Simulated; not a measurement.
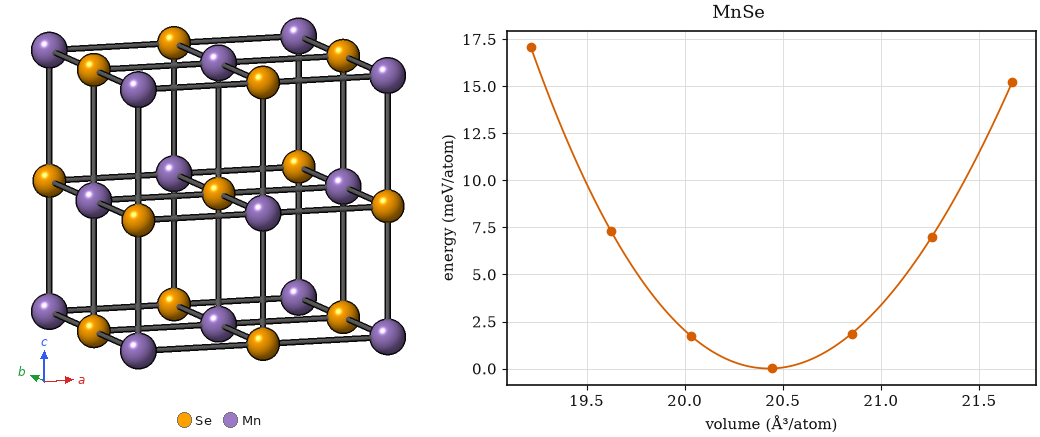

Plotted: energy against volume for MnSe, space group Fm-3m (No. 225). The conventional cell is drawn beside the plot.

The given structure:
```
CELL_PARAMETERS angstrom
0.00000 2.73429 2.73429
2.73429 0.00000 2.73429
2.73429 2.73429 0.00000
ATOMIC_POSITIONS crystal
Se 0.50000 0.50000 0.50000
Mn 0.00000 0.00000 0.00000
```

Method: all-electron LAPW DFT, collinear spins; energies at scaled volumes of the given cell, shape and fractions fixed, counted from the fit's minimum, third-order Birch-Murnaghan fit. Level: r2SCAN, collinear spin.

k mesh 8×8×8; occupations Fermi–Dirac; smearing width 0.05 eV; potentials all electron LAPW, scalar relativistic; program settings basis error eV/atom 0.001.

This calculation gives: equilibrium volume 20.43 Å³/atom and bulk modulus 70.1 GPa.

Now Se is replaced by O on all its sites, which gives MnO in the same structure. The second calculation uses k mesh 10×10×10. What happens?

The equilibrium volume falls from 20.43 to 11.01 Å³/atom (−46 %) and the bulk modulus rises from 70.1 to 162.9 GPa (+132 %).

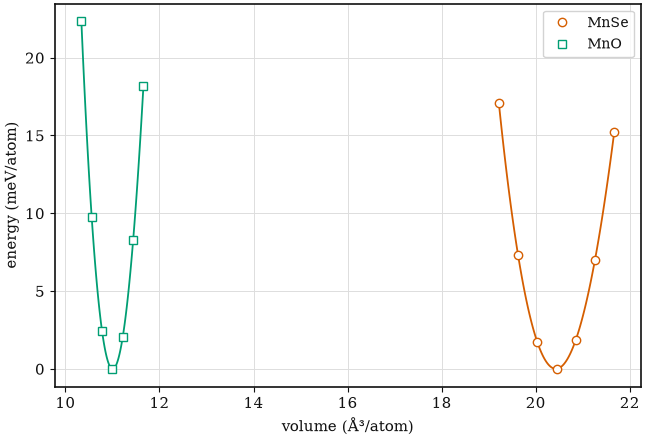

The two results together.

V0 and the bulk modulus come from third-order Birch–Murnaghan fits.

Of two timed runs behind this (r2SCAN equation of state; inputs of 2 atoms), the shorter took 1.8 min of wall time and the longer 2.9 min, on 2 threads of Intel Xeon Platinum 8259CL (Skylake/Cascade Lake) or Intel Xeon at 2.6 GHz (Ice Lake). The hosts were shared, so the times are rough. The program was a development build.
